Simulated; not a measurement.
Consider ZnS.

Input

```
crystal:
  lattice:
    - [5.5641013603, 0.037735044, -0.0551533252]
    - [-0.037735044, -5.4852430723, 0.0675436114]
    - [0.0551533252, 0.0675436114, -5.3184200676]
  atoms:
    - { symbol: Zn, position: [-0.0048412724, 0.4898586694, 0.5040725807] }
    - { symbol: Zn, position: [0.5028781376, 0.0038461718, 0.4994019845] }
    - { symbol: Zn, position: [0.4959559248, 0.4965136124, -0.0092541867] }
    - { symbol: Zn, position: [0.0042777421, 0.0050708818, -0.0110844998] }
    - { symbol: S, position: [0.7470647594, 0.7528855085, 0.7488592485] }
    - { symbol: S, position: [0.2565883425, 0.247719258, 0.7513703029] }
    - { symbol: S, position: [0.2492488691, 0.7513846046, 0.2585965924] }
    - { symbol: S, position: [0.7488274969, 0.2527212935, 0.2580379774] }
basis:
  ecutwfc: 420
kpoints:
  mp_grid: { grid: [6, 6, 6] }
hamiltonian:
  xc: pbe
scf:
  occupations: { method: gaussian, width: 0.05 }
output:
  forces: true
  stress: true
  eigenvalues: true
  write_density: true
  write_potential: true
  elf: true
  volumetric_format: npy
```

Run with:

```sh
dft run input.yaml --threads 2 --pin off --max-ram 5120MiB --backend cpu --events-out ev --progress --plain --runs-dir out
```

Below, planes, directions and counts refer to the conventional cell (a = 5.32 Å, b = 5.49 Å, c = 5.56 Å, α = 89.21°, β = 88.83°, γ = 88.56°).

Space group P1; changed on purpose from its base cell (all atoms moved at random (sigma 0.03 A a component), cell strained at random (sigma 0.03)); not relaxed (largest force 0.7 eV/Å).

Computed with DFT PBE, scalar-relativistic, plane waves, PAW.

What will maps of the valence pseudo-density and electron localisation function show?

Zn–S (2.36 Å): ρ is about 0.5 e/Å³ halfway; the ELF peaks at about 0.90 in the valence shell of S, 0.8 Å from its nucleus, and is about 0.55 at the midpoint.
Zn–S (2.39 Å): ρ at the midpoint is about 0.47 e/Å³; the ELF peaks at about 0.90 in the valence shell of S, 0.8 Å from its nucleus, and is about 0.55 at the midpoint.

Does the calculation make it a metal, or give it a gap?

It is gapped, with a Kohn–Sham gap of 1.8 eV at the computed k-points (the band edges may lie off the mesh, which would make the gap smaller).

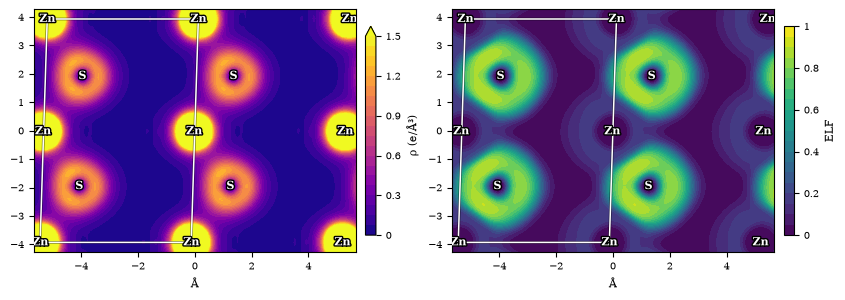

Computed valence pseudo-density and electron localisation function on the (011̄) plane of the conventional cell, in this order. 

Cost: the PBE single point behind this (8 atoms in its input) needed 59 s (wall time) on 2 threads of Arm Neoverse V2, with a peak memory of 0.76 GiB. The host was shared, so the time is rough. The program was a development build.
